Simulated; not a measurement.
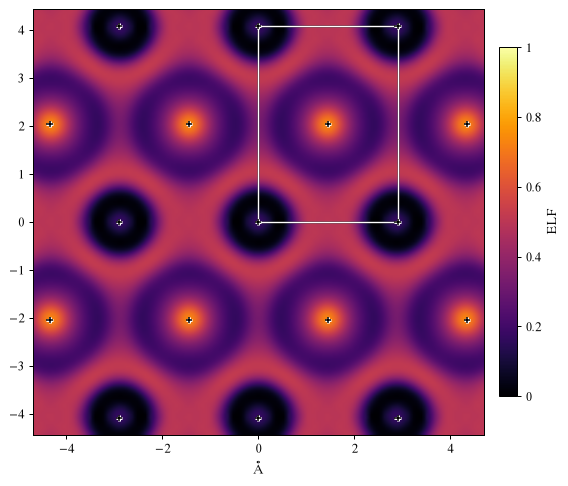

The electron localisation function on a plane through atoms (crosses mark nuclei in the plane).

Method: DFT PBE, scalar-relativistic, plane waves, PAW.

Candidates:
A. MnIr, a = 2.73 Å, b = 2.73 Å, c = 3.64 Å, α = 90.00°, β = 90.00°, γ = 90.00°. Space group P4/mmm; computed pressure about −2 GPa in this cell; spin-polarised.
B. Si, a = 5.47 Å, b = 5.47 Å, c = 5.47 Å, α = 90.00°, β = 90.00°, γ = 90.00°. Space group Fd-3m.
C. AlNi, a = 2.89 Å, b = 2.89 Å, c = 2.90 Å, α = 90.00°, β = 90.00°, γ = 90.00°. Space group P4/mmm; a cell that goes back to a database of computed crystals (as listed there, or changed since), not necessarily the ambient phase; computed without spin polarisation.

**Which candidate gave the map?**

Candidate C: AlNi on the (11̄0) plane of the standardised cell, which holds Al and Ni. Al–Ni (2.51 Å): the ELF is about 0.40 at the midpoint.

Wall-clock times with 2 atoms in the input: PBE single point, 26 s; PBE cell relaxation (2 runs), 8.6 to 80 s each. They ran on one thread of various Arm Neoverse and Intel Xeon processors. The times give a sense of scale, and aren't a controlled comparison. The hosts were shared, and the program was a development build.
